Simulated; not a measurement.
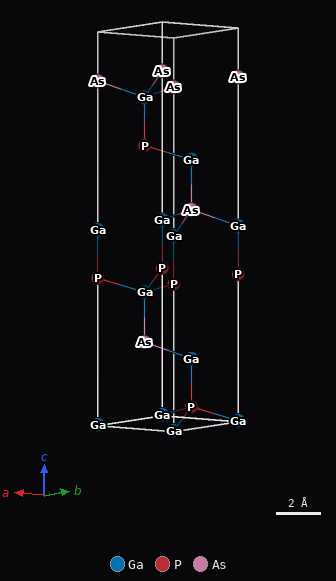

Normal modes of solid Ga₂AsP relaxed at 10 GPa, space group R3m (No. 160), at the zone centre. Style: ball-and-stick. Shown: the conventional cell (3 times the calculation's cell), from a free direction. Lengths and directions refer to the drawn axes.

All numbers below come from DFT LDA, scalar-relativistic, plane waves, PAW. Set-up: plane-wave cutoff 420 eV; k-point mesh 12 × 12 × 12; occupations fixed; target pressure 10 GPa; no spin polarisation.

Frequencies are those without the non-analytic (LO–TO) term.

Which optical modes does it have, at what frequencies, and is it stable there?

Answer. The calculation's cell holds 4 atoms, so there are 9 optical modes, in 6 levels. The optical modes span 3E + 3A₁. No level is unstable.

```
level  symmetry  frequency (cm⁻¹)                    activity
    1         E                56  infrared- and Raman-active
    2        A₁               238  infrared- and Raman-active
    3        A₁               294  infrared- and Raman-active
    4         E               311  infrared- and Raman-active
    5         E               398  infrared- and Raman-active
    6        A₁               405  infrared- and Raman-active
```

The modes drawn as arrows (one member of each degenerate set):

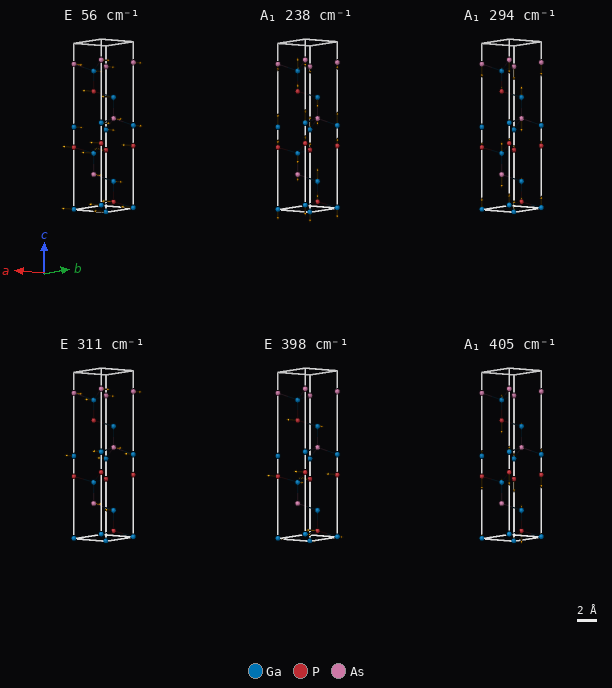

Run time: the LDA phonon run behind this took 19 min (wall time) on 2 threads of Arm Neoverse V2, with a peak memory of 4.4 GiB. Launch command: `dft run input.yaml --threads 2 --pin off --max-ram 6144MiB --backend cpu --events-out ev --progress --plain --runs-dir out`. The host was shared, and the program was a development build.
